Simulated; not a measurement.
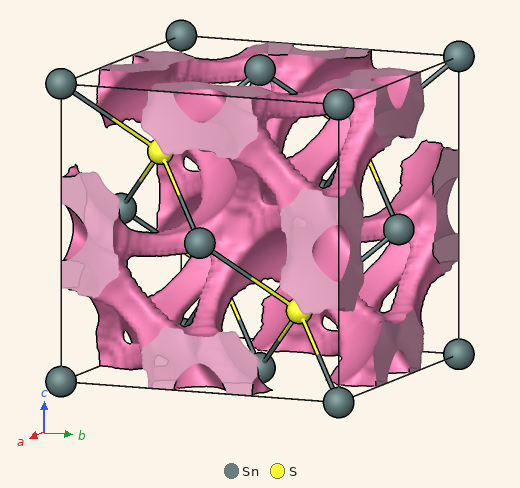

Bond-valence mismatch map for Li+ in SnS (F-43m): the pink surface encloses the points where |V − 1| < 0.5 v.u. (1×1×1 cells, view slightly off an axis). Pale faces close the region where the drawn box cuts it.

At each point the valence sum V of a Li+ ion is computed from the anions within 5 Å (s = exp((R0 − d)/b), R0 fitted to published crystal structures with b = 0.37 Å; R0: Li+–S 1.950 Å). Points too close to the other cations are excluded (2.0 Å from Sn). Li+ is a guest here, not part of the formula. This is an empirical screen for pathways, not an energy calculation.

Origin of the cell: the input geometry of an electronic-structure calculation (not necessarily at equilibrium).

```cif
data_structure
_symmetry_space_group_name_H-M 'F-43m'
_symmetry_Int_Tables_number 216
_cell_length_a 6.5303
_cell_length_b 6.5303
_cell_length_c 6.5303
_cell_angle_alpha 90.000
_cell_angle_beta 90.000
_cell_angle_gamma 90.000
_cell_volume 278.48
loop_
_atom_site_label
_atom_site_type_symbol
_atom_site_symmetry_multiplicity
_atom_site_Wyckoff_symbol
_atom_site_fract_x
_atom_site_fract_y
_atom_site_fract_z
_atom_site_occupancy
Sn1 Sn 4 a 0.00000 0.00000 0.00000 1
S1 S 4 c 0.25000 0.75000 0.75000 1
```

**What pathways for Li+ does the map suggest at this level?**

The regions form a three-dimensional network.

**At which mismatch do paths open?**

From a mismatch of about 0.30 v.u. the regions form a three-dimensional network. These are grid estimates, good to about 0.1 v.u.

The r2SCAN single point behind this (2 atoms in its input) needed 11 s of wall time on one thread (processor not recorded). The program was a development build.
